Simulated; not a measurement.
Input

```
crystal:
  lattice:
    - [-1.4026165814, 1.4026165814, 2.3416381643]
    - [1.4026165814, -1.4026165814, 2.3416381643]
    - [1.4026165814, 1.4026165814, -2.3416381643]
  atoms:
    - { symbol: Ga, position: [0.0, 0.0, 0.0] }
hamiltonian:
  xc: pbesol
  pseudopotentials: { kind: paw }
kpoints:
  mp_grid: { grid: [13, 13, 13] }
scf:
  occupations: { method: fermi_dirac, width: 0.05 }
output:
  forces: true
  stress: true
  eigenvalues: true
  write_density: true
  write_potential: true
  elf: true
  volumetric_format: npy
```

Run with:

```sh
dft run input.yaml --threads 2 --pin off --max-ram 5632MiB --backend cpu --events-out ev --progress --plain --runs-dir out
```

Below, planes, directions and counts refer to the conventional cell (a = 2.81 Å, b = 2.81 Å, c = 4.68 Å, α = 90.00°, β = 90.00°, γ = 90.00°).

Space group I4/mmm; a cell that goes back to a database of computed crystals (as listed there, or changed since), not necessarily the ambient phase; computed pressure about −2 GPa in this cell.

Computed with Kohn-Sham DFT of a periodic cell, PBEsol, built-in PAW.

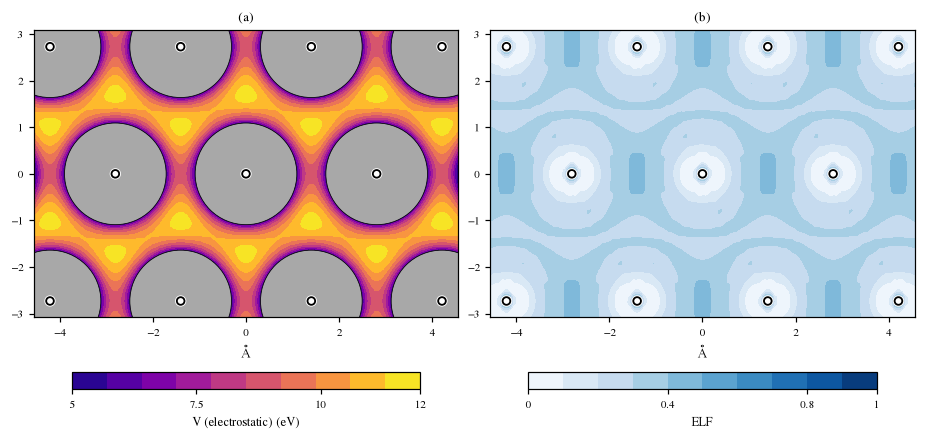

Ga. (a) electrostatic potential energy of an electron; (b) ELF on the (101) plane of the conventional cell. Circles mark the nuclei in the plane (Ga). Grey discs cover the atomic cores in the potential map.

> What do the fields say about this system?

- Atoms in the plane: Ga.
- Ga–Ga (2.81 Å): the ELF is about 0.45 at the midpoint.
- The features right at Ga lie inside the PAW spheres, where the map follows smoothed inner orbitals and isn't to be read closely.
- Outside the cores the potential energy rises away from the atoms and is highest about 1.7 Å from the nearest atoms; its zero is arbitrary.

> Metal or insulator at this level of theory?

It is metallic or semimetallic at this level of theory: no gap opens.
